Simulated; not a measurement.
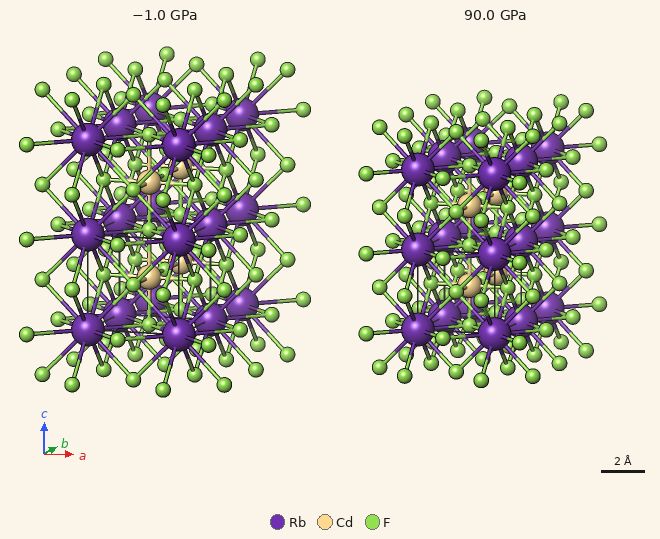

Solid RbCdF3 (set up in Pm-3m), relaxed (cell and atoms) at several target pressures. The picture shows the first and the last member. A ball-and-stick model of the cell of the calculation, repeated 1 × 2 × 2 with one cell outlined, seen slightly off an axis.

Computed with an electronic-structure code: DFT PBE, scalar-relativistic, plane waves, PAW. Settings: plane-wave cutoff 420 eV; k-point mesh 6 × 6 × 6; occupations gaussian; smearing width 0.02 eV; no spin polarisation; cell and atoms relaxed; force threshold 0.008 eV/Å.

| pressure (GPa) | volume (Å³/atom) | a (Å) | band gap (eV) |
| --- | --- | --- | --- |
| −1.0 | 18.476 | 4.521 | 3.14 |
| 0.0 | 18.139 | 4.493 | 3.16 |
| 1.0 | 17.843 | 4.468 | 3.18 |
| 4.0 | 17.035 | 4.400 | 3.24 |
| 12.0 | 15.585 | 4.271 | 3.31 |
| 25.0 | 14.124 | 4.133 | 3.37 |
| 50.0 | ? | ? | ? |
| 90.0 | 11.047 | 3.808 | 3.45 |

Estimate the missing row from the others, and compare with the calculation.

Answer. Murnaghan's form V = V₀(1 + B′P/B₀)^(−1/B′), with V₀ = 18.139 Å³ from the row at zero pressure, fits the other rows with B₀ = 57.6 GPa and B′ = 4.00 (largest miss 0.026 Å³). At 50.0 GPa it gives 18.139 × (1 + 4.00 × 50.0/57.6)^(−1/4.00) = 12.473 Å³ per atom. The calculation gives 12.504 Å³/atom (a = 3.969 Å). The estimate is 0.031 Å³/atom too low. For the gap a parabola through the rows 12.0, 25.0, 90.0 gives 3.44 eV, and the calculation 3.41 eV (semilocal gaps, lower than measured ones as a rule). From the first member to the last: Cd–Rb 3.915 → 3.298 Å, F–Rb 3.197 → 2.693 Å, Cd–F 2.260 → 1.904 Å.

The whole series:

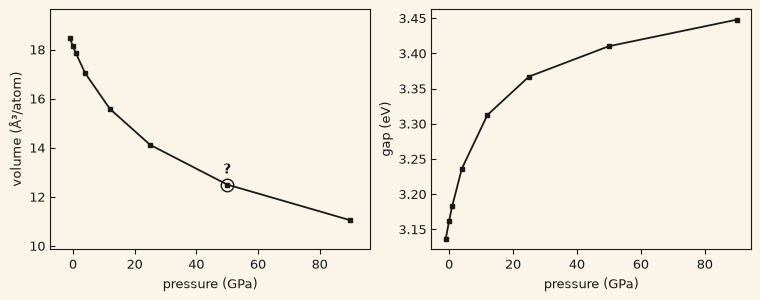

Timing: 8 of the runs behind this (inputs of 5 atoms) took 12 to 23 s of wall time each (median 17 s), on one thread of AMD EPYC 7R43 (Zen 3) or Arm Neoverse V1. For example: PBE cell relaxation, 19 s. Launch command: `dft run input.yaml --threads 1 --pin off --max-ram 2560MiB --backend cpu --events-out ev --progress --plain --runs-dir out`. The hosts were shared with other jobs. The program was a development build.
